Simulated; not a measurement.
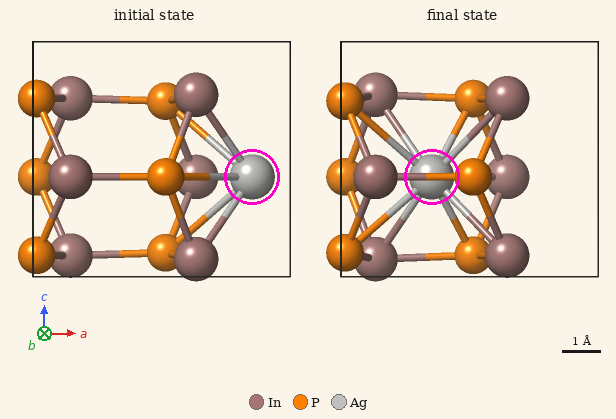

The two relaxed end points of a path for a defect cell of composition In6AgP6 (cell charge +1) (13 atoms in the cell). A ball-and-stick model of the simulation cell (origin moved), seen along the b axis. The moving atom is ringed, with any periodic copies. Bonds to atoms that aren't drawn are left out.

Level of theory: DFT PBEsol, scalar-relativistic, plane waves, PAW.

Input
```yaml
crystal:
  lattice:
    - [0.0, 0.0, 6.8109863101]
    - [0.0, 7.185734029, 0.0]
    - [-6.223028214, -3.5928670145, 0.0]
  atoms:
    - { symbol: In, position: [0.5058224115, 0.3346761126, 0.3347193316] }
    - { symbol: In, position: [0.5057337545, 0.9999971307, 0.6653977569] }
    - { symbol: In, position: [0.5057395956, 0.6653607385, 1.0000357177] }
    - { symbol: In, position: [-0.0058322714, 0.6504504379, 0.6504258278] }
    - { symbol: In, position: [-0.005860741, 0.3495217128, 0.9999642823] }
    - { symbol: In, position: [-0.0059406019, 0.9999519984, 0.3495186396] }
    - { symbol: P, position: [0.875593978, 0.3226738463, 0.3226608253] }
    - { symbol: P, position: [0.8754881557, 1.0000028693, 0.6773213965] }
    - { symbol: P, position: [0.8755130835, 0.677260743, 0.9999626658] }
    - { symbol: P, position: [0.3740649525, 0.6665534776, 0.6666076365] }
    - { symbol: P, position: [0.3740549726, 0.3334689911, 1.0000678334] }
    - { symbol: P, position: [0.3740107996, 1.000010442, 0.3335141079] }
    - { symbol: Ag, position: [0.212352546, 2.40177e-05, 9.33262e-05] }
total_charge: 1
basis:
  ecutwfc: 420
  xc_grid: 2
kpoints:
  mp_grid: { grid: [2, 2, 2], shift: [0.0, 0.0, 0.0] }
hamiltonian:
  xc: pbesol
scf:
  occupations: { method: gaussian, width: 0.02 }
output:
  forces: true
neb:
  images: 5
  f_tol: 0.05
  max_iterations: 70
  order_check: false
  final_atoms:
    - { symbol: In, position: [0.494139259, 0.3495574304, 0.3495217128] }
    - { symbol: In, position: [0.4941677286, 1.00002461, 0.6504504379] }
    - { symbol: In, position: [0.4940593981, 0.6504333587, 0.9999519984] }
    - { symbol: In, position: [0.0057395956, 0.6653250208, 0.6653607385] }
    - { symbol: In, position: [0.0057337545, 0.3345993738, 0.9999971307] }
    - { symbol: In, position: [0.0058224115, 0.999956781, 0.3346761126] }
    - { symbol: P, position: [0.8740549726, 0.3334011576, 0.3334689911] }
    - { symbol: P, position: [0.8740649525, 0.9999458412, 0.6665534776] }
    - { symbol: P, position: [0.8740107996, 0.6664963341, 1.000010442] }
    - { symbol: P, position: [0.3755130835, 0.6772980772, 0.677260743] }
    - { symbol: P, position: [0.3754881557, 0.3226814728, 1.0000028693] }
    - { symbol: P, position: [0.375593978, 1.000013021, 0.3226738463] }
    - { symbol: Ag, position: [-0.287647454, -6.93085e-05, 2.40177e-05] }
```

Launched with:
```bash
dft run input.yaml --threads 4 --pin off --max-ram 10240MiB --backend cpu --events-out ev --progress --plain --runs-dir out
```

Question: What barrier does the band find between them, and by what path?

Answer: The barrier is about 0.47 eV in both directions, with image 3 at the top; the ends have the same energy. The Ag atom travels furthest, 3.41 Å from end to end, along −a, on a straight line. At the highest image its nearest neighbour (P) is 2.44 Å away, against 2.64 Å at the start, and the surrounding atoms stand up to 0.19 Å off the mean of their end positions. The band converged in 4 iterations. The largest component of the band force went from 2.6 to 0.018 eV/Å. The climbing image converged on the top of the path. Its curvatures weren't checked.

Energies of the converged images:

```json
{"image": "0", "path (Å)": "0.00", "E (eV)": "0.000"}
{"image": "1", "path (Å)": "0.59", "E (eV)": "0.140"}
{"image": "2", "path (Å)": "1.18", "E (eV)": "0.365"}
{"image": "3", "path (Å)": "1.77", "E (eV)": "0.470"}
{"image": "4", "path (Å)": "2.34", "E (eV)": "0.363"}
{"image": "5", "path (Å)": "2.91", "E (eV)": "0.138"}
{"image": "6", "path (Å)": "3.48", "E (eV)": "0.000"}
```

The geometry at the top of the path:

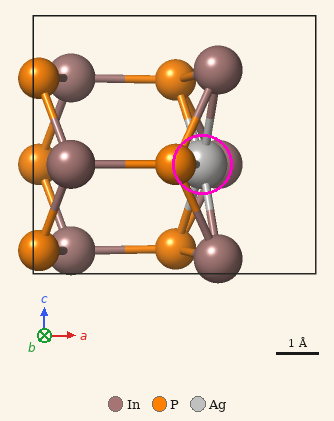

Limits of the set-up: the periodic images lie only 6.8 Å apart, so the values are limited by the cell's size; the cell is charged, on a uniform background, and energies carry no finite-size correction.

Cost: 3.1 min on 4 threads of Intel(R) Xeon(R) Processor @ 2.50GHz (Skylake/Cascade Lake), with other jobs on the host, peak memory 1.7 GiB.
